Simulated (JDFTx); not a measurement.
Run report: Ni$_{3}$Si, single-point calculation

The run: single-point calculation of Ni$_{3}$Si (Pm-3m, 4 atoms in the cell). Method and program: Kohn-Sham DFT of a periodic cell, PBE, PseudoDojo-SR-PBE-0.5-standard, spin-polarised (JDFTx 1.7.0 (patched build)).

The structure derives from an entry of the Crystallography Open Database.

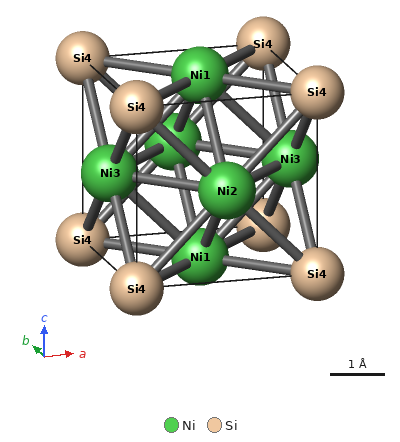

The structure as given in the input (ball-and-stick view of the cell of the calculation, seen slightly off an axis; atoms are numbered from 1 in the order of the input).

**Input**
```
lattice \
    6.6934099334     0.0000000000     0.0000000000 \
    0.0000000000     6.6934099334     0.0000000000 \
    0.0000000000     0.0000000000     6.6934099334
coords-type Cartesian
ion Ni     3.3467049667     3.3467049667     0.0000000000 1
ion Ni     3.3467049667     0.0000000000     3.3467049667 1
ion Ni     0.0000000000     3.3467049667     3.3467049667 1
ion Si     0.0000000000     0.0000000000     0.0000000000 1

ion-species pseudo/Ni.upf
ion-species pseudo/Si.upf
elec-cutoff 49 392
elec-ex-corr gga-PBE
kpoint-folding 3 3 3
elec-smearing Fermi 0.0018374661
elec-n-bands 38
spintype z-spin
initial-magnetic-moments Ni 1 -1 1
elec-initial-magnetization 1 no
electronic-SCF nIterations 100 energyDiffThreshold 1e-09
electronic-minimize nIterations 30 energyDiffThreshold 1e-7
converge-empty-states yes
forces-output-coords Cartesian

dump-name run.$VAR
dump End Ecomponents EigStats BandEigs Kpoints Forces Stress
```

Run on 1 thread of Arm Neoverse V1, 24 GiB of memory available, shared host.

Command:
```bash
jdftx -c 1 -i SiNi3.in -o SiNi3.out
```

**What the program printed**
```
*************** JDFTx 1.7.0 (patched build) ***************

Input parsed successfully to the following command list (including defaults):
[... the input with its defaults ...]

---------- Setting up symmetries ----------

Found 48 point-group symmetries of the bravais lattice
Found 16 space-group symmetries with basis
Applied RMS atom displacement 2.27532e-16 bohrs to make symmetries exact.

---------- Initializing the Grid ----------
R =
[      6.69341            0            0  ]
[            0      6.69341            0  ]
[            0            0      6.69341  ]
unit cell volume = 299.876
G =
[   0.938712          0          0  ]
[          0   0.938712          0  ]
[          0          0   0.938712  ]
Minimum fftbox size, Smin = [  60  60  60  ]
Chosen fftbox size, S = [  60  60  60  ]

---------- Initializing tighter grid for wavefunction operations ----------
R =
[      6.69341            0            0  ]
[            0      6.69341            0  ]
[            0            0      6.69341  ]
unit cell volume = 299.876
G =
[   0.938712          0          0  ]
[          0   0.938712          0  ]
[          0          0   0.938712  ]
Minimum fftbox size, Smin = [  44  44  44  ]
Chosen fftbox size, S = [  48  48  48  ]

---------- Exchange Correlation functional ----------
Initalized PBE GGA exchange.
Initalized PBE GGA correlation.

---------- Setting up pseudopotentials ----------
Width of ionic core gaussian charges (only for fluid interactions / plotting) set to 0

Reading pseudopotential file 'pseudo/Ni.upf':
  'Ni' pseudopotential, 'PBE' functional
  Generated using ONCVPSP code by D. R. Hamann
  18 valence electrons, 4 orbitals, 6 projectors, 1001 radial grid points, with lMax = 2
    3S    l: 0   occupation:  2.0   eigenvalue: -4.081355
    3P    l: 1   occupation:  6.0   eigenvalue: -2.623460
    3D    l: 2   occupation:  8.0   eigenvalue: -0.326118
    4S    l: 0   occupation:  2.0   eigenvalue: -0.207378
  Core radius for overlap checks: 1.60 bohrs.

Reading pseudopotential file 'pseudo/Si.upf':
  'Si' pseudopotential, 'PBE' functional
  Generated using ONCVPSP code by D. R. Hamann
  4 valence electrons, 2 orbitals, 6 projectors, 1001 radial grid points, with lMax = 2
    3S    l: 0   occupation:  2.0   eigenvalue: -0.397365
    3P    l: 1   occupation:  2.0   eigenvalue: -0.149981
  Core radius for overlap checks: 1.86 bohrs.

Initialized 2 species with 4 total atoms.

Folded 1 k-points by 3x3x3 to 27 k-points.

---------- Setting up k-points, bands, fillings ----------
Reduced to 6 k-points under symmetry.
Computing the number of bands and number of electrons
Calculating initial fillings.
nElectrons:  58.000000   nBands: 38   nStates: 12

----- Setting up reduced wavefunction bases (one per k-point) -----
average nbasis = 4905.593 , ideal nbasis = 4912.815

---------- Setting up ewald sum ----------
Optimum gaussian width for ewald sums = 2.119406 bohr.
Real space sum over 1331 unit cells with max indices [  5  5  5  ]
Reciprocal space sum over 2197 terms with max indices [  6  6  6  ]

---------- Allocating electronic variables ----------
Initializing wave functions:  linear combination of atomic orbitals
Note: number of bands (38) exceeds available atomic orbitals (34)
Ni (M=1) pseudo-atom majority spin occupations:   s ( 1 0.5 )  p ( 3 )  d ( 5 )
Ni (M=1) pseudo-atom minority spin occupations:   s ( 1 0 )  p ( 3 )  d ( 4.5 )
Si pseudo-atom occupations:   s ( 2 )  p ( 2 )
	FillingsUpdate:  mu: +1.436232192  nElectrons: 58.000000  magneticMoment: [ Abs: 0.28339  Tot: -0.26579 ]
LCAOMinimize: Iter:   0  F: -491.8612063986404905  |grad|_K:  1.504e-02  alpha:  1.000e+00
	FillingsUpdate:  mu: +1.371185347  nElectrons: 58.000000  magneticMoment: [ Abs: 0.23739  Tot: -0.22176 ]
LCAOMinimize: Iter:   1  F: -492.7567457507348649  |grad|_K:  1.713e-02  alpha:  1.778e-01  linmin: -1.494e-01  cgtest:  6.856e-01
LCAOMinimize: 	Wrong curvature in test step, increasing alphaT to 5.333403e-01.
[... 76 lines of inner loops ...]
LCAOMinimize: Iter:  29  F: -496.1768657801204085  |grad|_K:  4.098e-05  alpha:  7.171e-01  linmin: -2.900e-04  cgtest: -4.121e-02
	FillingsUpdate:  mu: +0.703800469  nElectrons: 58.000000  magneticMoment: [ Abs: 1.26739  Tot: -1.24954 ]
LCAOMinimize: Iter:  30  F: -496.1768680126694449  |grad|_K:  3.168e-05  alpha:  1.523e-01  linmin: -8.052e-04  cgtest:  5.890e-03
LCAOMinimize: None of the convergence criteria satisfied after 30 iterations.

-------- Electronic minimization -----------
Will mix electronic density at each iteration.
	FillingsUpdate:  mu: +0.703800469  nElectrons: 58.000000  magneticMoment: [ Abs: 1.26739  Tot: -1.24954 ]
	FillingsUpdate:  mu: +0.696601376  nElectrons: 58.000000  magneticMoment: [ Abs: 1.26739  Tot: -1.24954 ]
SCF: Cycle:  0   F: -496.123913069005482   dF: +5.295e-02   |Residual|: 6.024e-01   |deigs|: 1.489e-01
	FillingsUpdate:  mu: +0.592036976  nElectrons: 58.000000  magneticMoment: [ Abs: 1.24901  Tot: -1.14502 ]
SCF: Cycle:  1   F: -496.150510115223085   dF: -2.660e-02   |Residual|: 4.929e-01   |deigs|: 1.166e-01
	FillingsUpdate:  mu: +0.636839501  nElectrons: 58.000000  magneticMoment: [ Abs: 0.76133  Tot: -0.74051 ]
SCF: Cycle:  2   F: -496.455300595980361   dF: -3.048e-01   |Residual|: 6.778e-02   |deigs|: 5.557e-02
	FillingsUpdate:  mu: +0.635636883  nElectrons: 58.000000  magneticMoment: [ Abs: 0.38389  Tot: -0.32390 ]
SCF: Cycle:  3   F: -496.412407686934046   dF: +4.289e-02   |Residual|: 1.525e-01   |deigs|: 6.055e-03
	FillingsUpdate:  mu: +0.633240312  nElectrons: 58.000000  magneticMoment: [ Abs: 0.30916  Tot: -0.22030 ]
SCF: Cycle:  4   F: -496.454870547132543   dF: -4.246e-02   |Residual|: 4.718e-02   |deigs|: 5.246e-03
	FillingsUpdate:  mu: +0.631612014  nElectrons: 58.000000  magneticMoment: [ Abs: 0.21374  Tot: -0.13733 ]
SCF: Cycle:  5   F: -496.458311829016679   dF: -3.441e-03   |Residual|: 9.955e-03   |deigs|: 1.756e-03
	FillingsUpdate:  mu: +0.631637302  nElectrons: 58.000000  magneticMoment: [ Abs: 0.17619  Tot: -0.12441 ]
SCF: Cycle:  6   F: -496.458336679493755   dF: -2.485e-05   |Residual|: 5.656e-03   |deigs|: 2.366e-04
	FillingsUpdate:  mu: +0.631504285  nElectrons: 58.000000  magneticMoment: [ Abs: 0.14153  Tot: -0.10222 ]
SCF: Cycle:  7   F: -496.458362924486835   dF: -2.624e-05   |Residual|: 2.359e-03   |deigs|: 1.849e-04
	FillingsUpdate:  mu: +0.631527205  nElectrons: 58.000000  magneticMoment: [ Abs: 0.12786  Tot: -0.09377 ]
SCF: Cycle:  8   F: -496.458365752192265   dF: -2.828e-06   |Residual|: 1.768e-03   |deigs|: 8.665e-05
	FillingsUpdate:  mu: +0.631517904  nElectrons: 58.000000  magneticMoment: [ Abs: 0.11034  Tot: -0.08058 ]
SCF: Cycle:  9   F: -496.458367106486662   dF: -1.354e-06   |Residual|: 1.197e-03   |deigs|: 9.469e-05
	FillingsUpdate:  mu: +0.631503457  nElectrons: 58.000000  magneticMoment: [ Abs: 0.09662  Tot: -0.07047 ]
SCF: Cycle: 10   F: -496.458368364900366   dF: -1.258e-06   |Residual|: 8.008e-04   |deigs|: 6.891e-05
	FillingsUpdate:  mu: +0.631464181  nElectrons: 58.000000  magneticMoment: [ Abs: 0.06927  Tot: -0.05052 ]
SCF: Cycle: 11   F: -496.458369183510115   dF: -8.186e-07   |Residual|: 3.043e-04   |deigs|: 1.328e-04
	FillingsUpdate:  mu: +0.631454753  nElectrons: 58.000000  magneticMoment: [ Abs: 0.05960  Tot: -0.04313 ]
SCF: Cycle: 12   F: -496.458369450597445   dF: -2.671e-07   |Residual|: 2.201e-04   |deigs|: 4.781e-05
	FillingsUpdate:  mu: +0.631441984  nElectrons: 58.000000  magneticMoment: [ Abs: 0.05170  Tot: -0.03724 ]
SCF: Cycle: 13   F: -496.458369645439518   dF: -1.948e-07   |Residual|: 2.027e-04   |deigs|: 3.871e-05
	FillingsUpdate:  mu: +0.631427396  nElectrons: 58.000000  magneticMoment: [ Abs: 0.04507  Tot: -0.03268 ]
SCF: Cycle: 14   F: -496.458369744238439   dF: -9.880e-08   |Residual|: 1.504e-04   |deigs|: 3.213e-05
	FillingsUpdate:  mu: +0.631413067  nElectrons: 58.000000  magneticMoment: [ Abs: 0.03123  Tot: -0.02291 ]
SCF: Cycle: 15   F: -496.458369871876755   dF: -1.276e-07   |Residual|: 9.202e-05   |deigs|: 6.640e-05
	FillingsUpdate:  mu: +0.631411948  nElectrons: 58.000000  magneticMoment: [ Abs: 0.02484  Tot: -0.01824 ]
SCF: Cycle: 16   F: -496.458369884465583   dF: -1.259e-08   |Residual|: 1.394e-04   |deigs|: 3.130e-05
	FillingsUpdate:  mu: +0.631411644  nElectrons: 58.000000  magneticMoment: [ Abs: 0.02084  Tot: -0.01524 ]
SCF: Cycle: 17   F: -496.458369951383474   dF: -6.692e-08   |Residual|: 7.012e-05   |deigs|: 1.984e-05
	FillingsUpdate:  mu: +0.631408798  nElectrons: 58.000000  magneticMoment: [ Abs: 0.01205  Tot: -0.00888 ]
SCF: Cycle: 18   F: -496.458369971237914   dF: -1.985e-08   |Residual|: 4.342e-05   |deigs|: 4.261e-05
	FillingsUpdate:  mu: +0.631407350  nElectrons: 58.000000  magneticMoment: [ Abs: 0.01191  Tot: -0.00866 ]
SCF: Cycle: 19   F: -496.458369980991392   dF: -9.753e-09   |Residual|: 2.303e-05   |deigs|: 1.542e-06
	FillingsUpdate:  mu: +0.631405845  nElectrons: 58.000000  magneticMoment: [ Abs: 0.01126  Tot: -0.00810 ]
SCF: Cycle: 20   F: -496.458369984893977   dF: -3.903e-09   |Residual|: 2.656e-05   |deigs|: 3.587e-06
	FillingsUpdate:  mu: +0.631405839  nElectrons: 58.000000  magneticMoment: [ Abs: 0.00844  Tot: -0.00605 ]
SCF: Cycle: 21   F: -496.458369991182906   dF: -6.289e-09   |Residual|: 2.613e-05   |deigs|: 1.364e-05
	FillingsUpdate:  mu: +0.631405605  nElectrons: 58.000000  magneticMoment: [ Abs: 0.00532  Tot: -0.00381 ]
SCF: Cycle: 22   F: -496.458369994742384   dF: -3.559e-09   |Residual|: 1.042e-05   |deigs|: 1.507e-05
	FillingsUpdate:  mu: +0.631404841  nElectrons: 58.000000  magneticMoment: [ Abs: 0.00329  Tot: -0.00237 ]
SCF: Cycle: 23   F: -496.458369996742931   dF: -2.001e-09   |Residual|: 5.184e-06   |deigs|: 9.745e-06
	FillingsUpdate:  mu: +0.631405102  nElectrons: 58.000000  magneticMoment: [ Abs: 0.00331  Tot: -0.00237 ]
SCF: Cycle: 24   F: -496.458369997589273   dF: -8.463e-10   |Residual|: 6.964e-06   |deigs|: 2.874e-07
	FillingsUpdate:  mu: +0.631405384  nElectrons: 58.000000  magneticMoment: [ Abs: 0.00248  Tot: -0.00178 ]
SCF: Cycle: 25   F: -496.458369998380078   dF: -7.908e-10   |Residual|: 7.168e-06   |deigs|: 4.021e-06
SCF: Converged (|Delta E|<1.000000e-09 for 2 iters).

Setting wave functions to eigenvectors of Hamiltonian
Converging empty states (this may take a while): |deigs|: 1.964e-06

# Stress tensor in Cartesian coordinates [Eh/a0^3]:
[  0.000167594            0            0  ]
[            0    0.0001676            0  ]
[            0            0  0.000167594  ]

# Ionic positions in cartesian coordinates:
ion Ni   3.346704966700000   3.346704966700000  -0.000000000000000 1
ion Ni   3.346704966700000  -0.000000000000000   3.346704966700000 1
ion Ni  -0.000000000000000   3.346704966700000   3.346704966700000 1
ion Si  -0.000000000000000  -0.000000000000000  -0.000000000000000 1

# Forces in Cartesian coordinates:
force Ni   0.000000000000000  -0.000000000000000   0.000000000000000 1
force Ni   0.000000000000000   0.000000000000000   0.000000000000000 1
force Ni   0.000000000000000   0.000000000000000  -0.000000000000000 1
force Si   0.000000000000000   0.000000000000000   0.000000000000000 1

# Energy components:
   Eewald =     -312.7943089053703716
       EH =      165.5773900194003829
     Eloc =     -454.2311838505415267
      Enl =      -78.9353849058503698
      Exc =      -65.9141758326044567
 Exc_core =       11.2057911179587784
       KE =      238.6343506259982234
-------------------------------------
     Etot =     -496.4575217310092512
       TS =        0.0008482673708298
-------------------------------------
        F =     -496.4583699983800784

IonicMinimize: Iter:   0  F: -496.458369998380078  |grad|_K:        nan
IonicMinimize: None of the convergence criteria satisfied after 0 iterations.

#--- Lowdin population analysis ---
# oxidation-state Ni +0.400 +0.400 +0.400
# magnetic-moments Ni -0.001 -0.001 -0.001
# oxidation-state Si -0.521
# magnetic-moments Si +0.000

Dumping 'run.eigStats' ...
	eMin: -3.162458 at state 6 ( [ +0.000000 +0.000000 +0.000000 ] spin -1 )
	HOMO: +0.629278 at state 1 ( [ +0.000000 +0.000000 +0.333333 ] spin 1 )
	mu  : +0.631403
	LUMO: +0.639649 at state 11 ( [ +0.333333 +0.333333 +0.333333 ] spin -1 )
	eMax: +1.136372 at state 0 ( [ +0.000000 +0.000000 +0.000000 ] spin 1 )
	HOMO-LUMO gap: +0.010371
	Optical gap  : +0.017486 at state 5 ( [ +0.333333 +0.333333 +0.333333 ] spin 1 )
Done!
```

**Summary**

```json
{"quantity": "outcome", "value": "converged"}
{"quantity": "space group (tolerance 0.01 Å)", "value": "Pm-3m (221)"}
{"quantity": "electrons treated", "value": "58"}
{"quantity": "free energy", "value": "−13509.3205 eV"}
{"quantity": "Fermi energy", "value": "17.181 eV"}
{"quantity": "gap on the k-point mesh", "value": "none (metallic)"}
{"quantity": "net moment of the cell", "value": "0.00 μB"}
{"quantity": "integrated absolute moment", "value": "0.00 μB"}
{"quantity": "pressure", "value": "−4.93 GPa"}
{"quantity": "largest force (length of the vector)", "value": "under 0.001 eV/Å"}
{"quantity": "wall time", "value": "5.8 min"}
{"quantity": "peak memory", "value": "0.2 GiB"}
```

Settings noted for this run: magnetic_order set to antiferromagnetic. The settings depart from the standard set-up of this series, which can bear on the numbers. Points of doubt noted for this run: coarse mesh.
